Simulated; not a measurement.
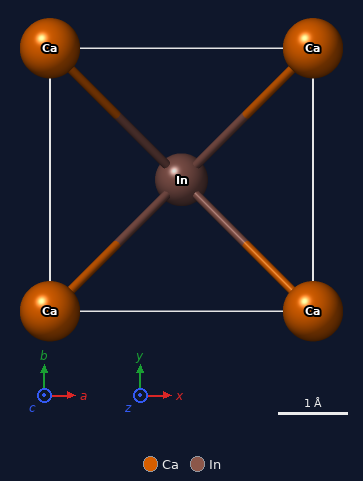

A scan of a crystal of CaIn (Pm-3m): the cell is strained along x alone, with the atoms kept at their fractional coordinates. x, y and z are the Cartesian axes of the input. The picture shows the reference cell. Style: ball-and-stick. Shown: the cell of the calculation, along the c axis.

The calculation used DFT PBEsol, scalar-relativistic, plane waves, PAW. Set-up: plane-wave cutoff 420 eV; k-point mesh 12 × 12 × 12; occupations gaussian; smearing width 0.15 eV; no spin polarisation. Energies (free energies at the smearing named) are counted from the cell as listed in its source, which wasn't relaxed.

```
Ca In
1.0
     3.84337    0.00000    0.00000
     0.00000    3.84337    0.00000
     0.00000    0.00000    3.84337
Ca In
1 1
Direct
  0.00000 0.00000 0.00000
  0.50000 0.50000 0.50000
```

Question: Predict the energy profile (the strain: −0.020, −0.010, 0.000, 0.005, 0.015).

Answer:
```tsv
strain	ΔE (meV/atom)
−0.020	−3.39
−0.010	−2.11
0.000	0.00
0.005	1.33
0.015	4.50
```

The lowest computed point lies at the strain −0.02 (−3.39 meV/atom). The energy is still falling at the end of the range, so the minimum along this coordinate lies there or beyond. The end points stand at −3.39 meV/atom (−0.02) and 4.50 meV/atom (0.015). The unrelaxed reference is under a pressure of −1.4 GPa, which tilts the curve. The distortion takes the space group from Pm-3m to P4/mmm. At the strain −0.02 the cell of the drawing goes a 3.843 → 3.766 Å.

As a plot:

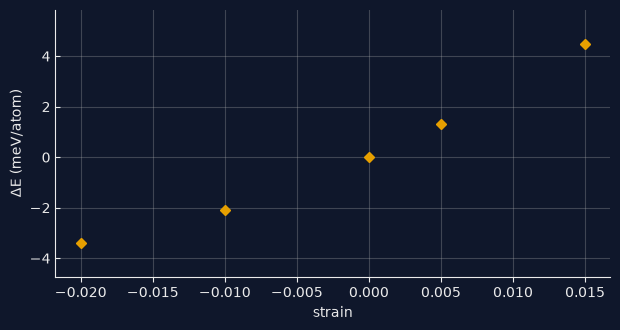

Cost: 5 of the runs behind this (PBEsol single point; inputs of 2 atoms) took 3.3 to 8.3 s of wall time each (median 7.4 s), on one thread (processor not recorded). The program was a development build.
